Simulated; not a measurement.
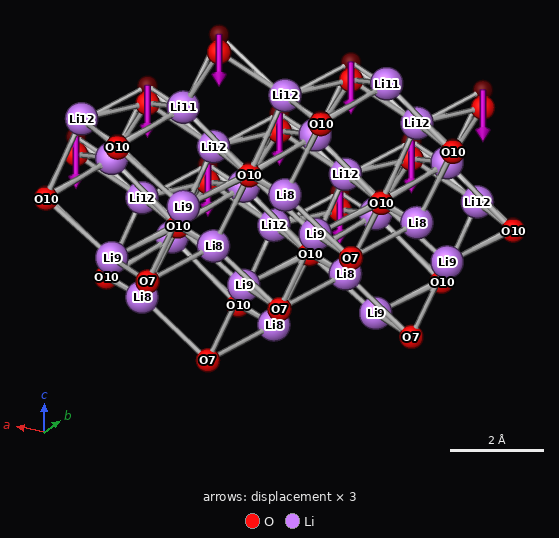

A relaxation of a slab of composition Li$_{8}$O$_{5}$ (cut from the Fm-3m phase). The starting structure is drawn faded, the final one solid; purple arrows show the displacements, magnified 3 times.

A ball-and-stick model of the atoms within 5.8 Å of the atom that moves most (axes of the 2 × 2 repeat of the cell, outlined in the plane, without the vacuum), seen from a free direction.

Case: (1 0 0) slab, atoms relaxed. The slab is the (1 0 0) face of Li2O.

Theory: DFT PBEsol, scalar-relativistic, plane waves, PAW.

Input file:
```yaml
crystal:
  lattice:
    - [3.2384402302, 0.0, 0.0]
    - [0.0, 3.2384402302, 0.0]
    - [0.0, 0.0, 24.159692189]
  atoms:
    - { symbol: O, position: [0.5, 0.5, 0.3104344187] }
    - { symbol: Li, position: [0.0, 0.5, 0.357825814] }
    - { symbol: Li, position: [0.5, 0.0, 0.357825814] }
    - { symbol: O, position: [0.0, 0.0, 0.4052172093] }
    - { symbol: Li, position: [0.5, 0.0, 0.4526086047] }
    - { symbol: Li, position: [0.0, 0.5, 0.4526086047] }
    - { symbol: O, position: [0.5, 0.5, 0.5] }
    - { symbol: Li, position: [0.0, 0.5, 0.5473913953] }
    - { symbol: Li, position: [0.5, 0.0, 0.5473913953] }
    - { symbol: O, position: [0.0, 0.0, 0.5947827907] }
    - { symbol: Li, position: [0.5, 0.0, 0.642174186] }
    - { symbol: Li, position: [0.0, 0.5, 0.642174186] }
    - { symbol: O, position: [0.5, 0.5, 0.6895655813] }
basis:
  ecutwfc: 420
kpoints:
  mp_grid: { grid: [8, 8, 1] }
hamiltonian:
  xc: pbesol
scf:
  occupations: { method: gaussian, width: 0.05 }
output:
  forces: true
  eigenvalues: true
relax:
  adjacent_minimum: "off"
  f_tol: 0.02
  max_steps: 60
efield:
  axis: 3
  dipole_correction: true
```

Which element moves most?

Answer. Oxygen: up to 0.41 Å, against 0.05 Å for lithium.

What happened in the run?

Answer. The energy falls by 0.845 eV per cell of the calculation in 5 accepted moves (6 points after the start). The largest force component goes from 1.4 to 0.011 eV/Å. 1 step only repeated the SCF at the same geometry. The largest moves relative to the structure's centre, 0.41 Å, are those of O1 and O13. O13 goes along the normal (−c). Largest moves by element: O 0.41 Å, Li 0.05 Å. The cell stays as it was. Near-neighbour distances that change, for instance: Li11–O13 1.983 → 1.758 Å, O10–Li11 1.983 → 2.058 Å, Li8–O10 1.983 → 1.935 Å, Li8–Li12 2.290 → 2.329 Å. Bond angles that change, for instance: Li11–O13–Li11 109.5° → 134.1°, O13–Li11–O13 109.5° → 134.1°, Li11–O13–Li12 70.5° → 81.3°.

The PBEsol relaxation behind this (13 atoms in its input) took 1.8 min on one thread (processor not recorded). The program was a development build.
